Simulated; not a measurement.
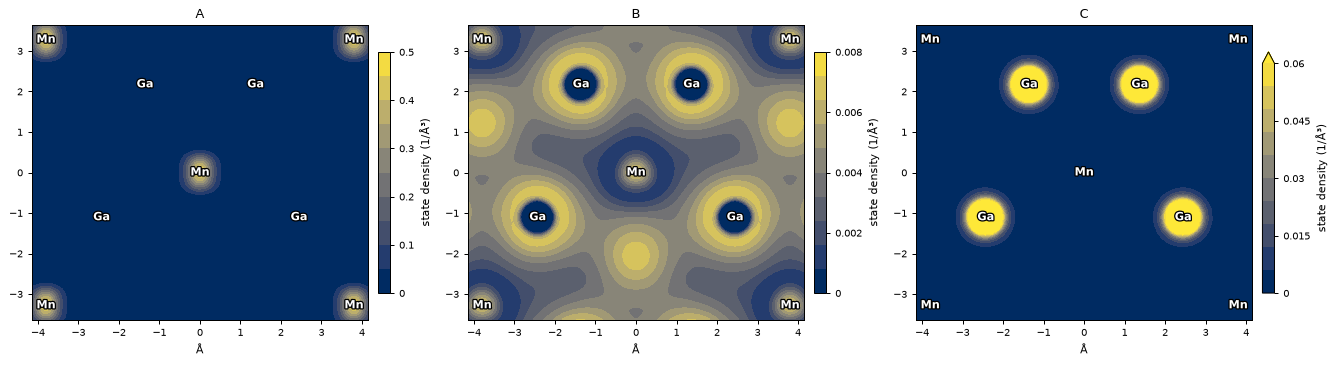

MnGa6: densities of the states in three energy windows, on the (001) plane of the conventional cell.

Space group Cmcm; computed without spin polarisation. The cell comes from a database of computed structures, not from a measurement.

Level of theory: DFT PBE, scalar-relativistic, plane waves, PAW.

Core electrons are frozen (PAW), so the fields are smoothed inside the atomic spheres.

> The windows, about the Fermi level, are −15.5 to −14.7 eV, −11.9 to −7.9 eV and −0.25 to +0.25 eV. Which panel shows which?

Panel A: −0.25 to +0.25 eV, the states at the Fermi level, mainly Mn 3d (45 %), Ga 4p (35 %) and Ga 4s (15 %).
Panel B: −11.9 to −7.9 eV, the lower third of the occupied valence band, mainly Ga 4s (50 %) and Ga 4p (45 %).
Panel C: −15.5 to −14.7 eV, a separate group of bands (semicore or deep states), mainly Ga 3d (over 95 %).
The characters are Löwdin shares on a minimal set of atomic orbitals. At the bottom of an sp band the diffuse p orbitals of such a set take a share of s-like charge between the atoms, so the p share there is overstated.

Of two timed runs behind this (inputs of 14 atoms), the shorter took 73 s of wall time and the longer 1.8 min, on 4 threads of Arm Neoverse N1. Launch command: `dft run input.yaml --threads 4 --pin off --max-ram 8192MiB --backend cpu --events-out ev --progress --plain --runs-dir out`. The hosts were shared, and the program was a development build.
